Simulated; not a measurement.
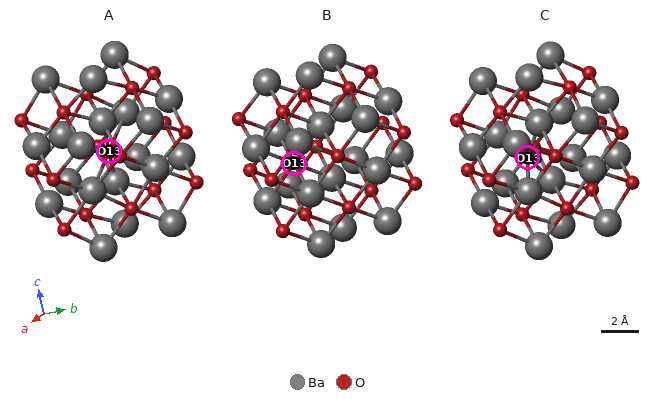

3 geometries from a converged minimum-energy path of a defect cell of composition Ba₈O₇ with an O vacancy (15 atoms in the cell), shuffled. Style: ball-and-stick. Shown: the atoms within 5.6 Å of the middle of the path, slightly off an axis. The moving atom is ringed, with any periodic copies. Bonds to atoms that aren't drawn are left out.

These are results of DFT, PAW plane waves, PBE, not measurements. Set-up: plane-wave cutoff 420 eV; k-point mesh 2 × 2 × 2; Gaussian smearing 0.1 eV; 3 movable images; climbing image; force threshold 0.1 eV/Å; iteration limit 40.

### One of them is the converged climbing image. Which?

A. In order along the path, whose images run from 0 to 4: B (image 0, 0.00 eV), C (image 1, +0.71 eV), A (image 2, +1.65 eV). It is a vacancy jump: a nearby atom moves into the empty site and leaves its own site empty. An O atom travels furthest, 3.93 Å from end to end, along [−1 1 0], on a straight line. At the highest image its nearest neighbour (Ba) is 2.30 Å away, against 2.77 Å at the start, and the surrounding atoms stand up to 0.29 Å off the mean of their end positions.

Limits of the set-up: the k-point mesh may be coarse for a cell with partly filled bands; the periodic images lie only 7.9 Å apart, so the values are limited by the cell's size.

The run took 74 s on 4 threads of Intel(R) Xeon(R) 6975P-C (Granite Rapids), on a shared host, peak memory 1.6 GiB.
